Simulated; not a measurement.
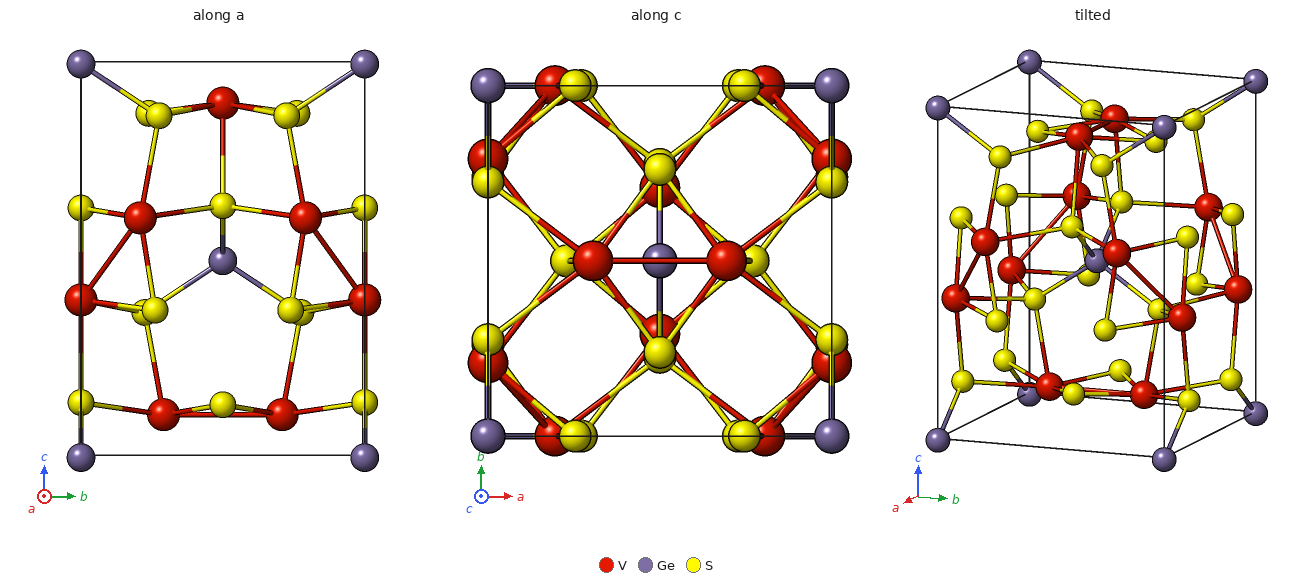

A ball-and-stick rendering, viewed along the a axis, along the c axis and slightly off an axis. One conventional unit cell is outlined, and atoms on its boundary appear in each equivalent place.

Lattice: a = 6.81 Å, b = 6.95 Å, c = 9.63 Å, α = 90.00°, β = 90.00°, γ = 90.00°.

Bonds are drawn for Ge–S up to 2.89 Å, S–V up to 3.03 Å, V–V up to 2.90 Å (cut-off distances).

Which compound is drawn?

V4GeS8. The cell holds 8 V, 2 Ge, 16 S, counting shared atoms by their share.

Give the crystal system and centring.

Body-centred orthorhombic.

It goes back to a structure listed in the Materials Project. Earlier steps of the study may have refined or changed the cell and positions. It went into a calculation with the program.

Cost: the run behind this (13 atoms in its input) took 2.3 min of wall time on one thread of Intel Xeon Platinum 8259CL (Skylake/Cascade Lake). The host was shared, so the time is rough. The program was a development build.
